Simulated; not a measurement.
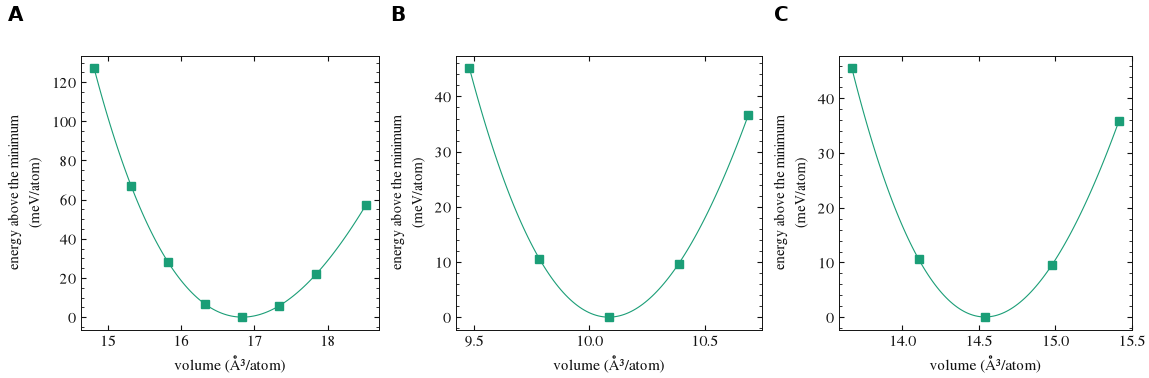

Each panel shows the energy above the minimum against volume for one of these solids: CoB₂W₂, Immm (No. 71); NiSb, P6_3/mmc (No. 194); ZnPt₃, Pm-3m (No. 221).

Computed with an electronic-structure code: third-order Birch-Murnaghan fit to density functional energies at scaled volumes of the given relaxed cell, shape and atoms relaxed at each volume (as far as symmetry leaves them free); energies count from the fitted minimum; plane waves with PAW datasets, Γ-centred k mesh. Level: PBEsol, no spin polarisation.

Match the panels to the solids.

A is NiSb (energy above the minimum from 0.0 meV/atom to 127.1 meV/atom, V0 16.84 Å³/atom, B0 131 GPa); B is CoB₂W₂ (energy above the minimum from 0.0 meV/atom to 45.1 meV/atom, V0 10.08 Å³/atom, B0 358 GPa); C is ZnPt₃ (energy above the minimum from 0.0 meV/atom to 45.5 meV/atom, V0 14.54 Å³/atom, B0 246 GPa).

For CoB₂W₂, limits of the calculation: no spin polarisation, a magnetic state may lie lower.

For NiSb, limits of the calculation: no spin polarisation, a magnetic state may lie lower.

Time and hardware: 18 of the runs behind this (inputs of 4 to 5 atoms) took 9.3 s to 3.5 min of wall time each (median 22 s), on one thread of various Arm Neoverse and Intel Xeon processors. The hosts were shared with other jobs. The program was a development build.
